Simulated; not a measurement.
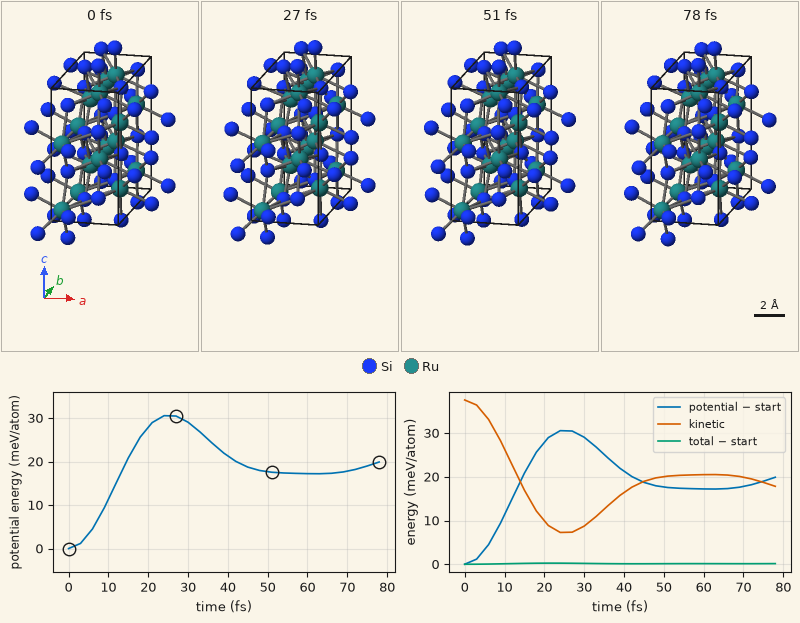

First-principles dynamics of a 32-atom cell of SiRu (built on the database structure type), of which 78 fs are on record. Frames and the history of the run. Style: ball-and-stick. Shown: the simulation cell, slightly off an axis. Bonds to atoms that aren't drawn are left out.

These are results of an electronic-structure code, DFT, r2SCAN, plane waves, PAW, not measurements. Run with plane-wave cutoff 500 eV; k-point mesh 4 × 2 × 2; Fermi-Dirac smearing 0.026 eV; constant energy (NVE); velocities drawn for 300 K; time step 3 fs.

Input file:
```yaml
crystal:
  lattice:
    - [4.7048235951, 0.0, 0.0]
    - [0.0, 9.4096471902, 0.0]
    - [0.0, 0.0, 9.4096471902]
  atoms:
    - { symbol: Si, position: [0.1624240179, 0.1687879911, 0.3312120089] }
    - { symbol: Si, position: [0.3375759821, 0.3312120089, 0.0812120089] }
    - { symbol: Si, position: [0.6624240179, 0.0812120089, 0.1687879911] }
    - { symbol: Si, position: [0.8375759821, 0.4187879911, 0.4187879911] }
    - { symbol: Ru, position: [0.8705990384, 0.3147004808, 0.1852995192] }
    - { symbol: Ru, position: [0.6294009616, 0.1852995192, 0.4352995192] }
    - { symbol: Ru, position: [0.3705990384, 0.4352995192, 0.3147004808] }
    - { symbol: Ru, position: [0.1294009616, 0.0647004808, 0.0647004808] }
    - { symbol: Si, position: [0.1624240179, 0.1687879911, 0.8312120089] }
    - { symbol: Si, position: [0.3375759821, 0.3312120089, 0.5812120089] }
    - { symbol: Si, position: [0.6624240179, 0.0812120089, 0.6687879911] }
    - { symbol: Si, position: [0.8375759821, 0.4187879911, 0.9187879911] }
    - { symbol: Ru, position: [0.8705990384, 0.3147004808, 0.6852995192] }
    - { symbol: Ru, position: [0.6294009616, 0.1852995192, 0.9352995192] }
    - { symbol: Ru, position: [0.3705990384, 0.4352995192, 0.8147004808] }
    - { symbol: Ru, position: [0.1294009616, 0.0647004808, 0.5647004808] }
    - { symbol: Si, position: [0.1624240179, 0.6687879911, 0.3312120089] }
    - { symbol: Si, position: [0.3375759821, 0.8312120089, 0.0812120089] }
    - { symbol: Si, position: [0.6624240179, 0.5812120089, 0.1687879911] }
    - { symbol: Si, position: [0.8375759821, 0.9187879911, 0.4187879911] }
    - { symbol: Ru, position: [0.8705990384, 0.8147004808, 0.1852995192] }
    - { symbol: Ru, position: [0.6294009616, 0.6852995192, 0.4352995192] }
    - { symbol: Ru, position: [0.3705990384, 0.9352995192, 0.3147004808] }
    - { symbol: Ru, position: [0.1294009616, 0.5647004808, 0.0647004808] }
    - { symbol: Si, position: [0.1624240179, 0.6687879911, 0.8312120089] }
    - { symbol: Si, position: [0.3375759821, 0.8312120089, 0.5812120089] }
    - { symbol: Si, position: [0.6624240179, 0.5812120089, 0.6687879911] }
    - { symbol: Si, position: [0.8375759821, 0.9187879911, 0.9187879911] }
    - { symbol: Ru, position: [0.8705990384, 0.8147004808, 0.6852995192] }
    - { symbol: Ru, position: [0.6294009616, 0.6852995192, 0.9352995192] }
    - { symbol: Ru, position: [0.3705990384, 0.9352995192, 0.8147004808] }
    - { symbol: Ru, position: [0.1294009616, 0.5647004808, 0.5647004808] }
kpoints:
  mp_grid: { grid: [4, 2, 2] }
hamiltonian:
  xc: r2scan
scf:
  occupations: { method: fermi_dirac, width: 0.026 }
md:
  ensemble: nve
  temperature: 300
  timestep: 3.0
  n_steps: 40
  initial_velocities: maxwell_boltzmann
  seed: 2819
```

Launched with:
```bash
dft run input.yaml --threads 4 --pin off --max-ram 5529MiB --backend cpu --events-out ev --progress --plain --runs-dir out
```

> What do the frames and curves show?

The mean temperature in the second half is 154 K (standard deviation 11 K). The first frame carries almost no forces, so kinetic energy first flows into potential energy: the temperature drops from 300 to 58 K within 24 fs, and without a thermostat its mean stays below the start. The potential energy in the second half lies on average 18.4 meV per atom above the first frame. Root-mean-square distances from the starting positions over the second half, with the common drift of all atoms taken out: Si 0.06 Å, Ru 0.05 Å. The run lasts only 78 fs, too short to tell vibration from diffusion. The run was cut off by its time limit after 26 steps.

Cost: 7.6 min on 4 threads of Intel(R) Xeon(R) Platinum 8488C (Sapphire Rapids) (shared host), peak memory 3.4 GiB.
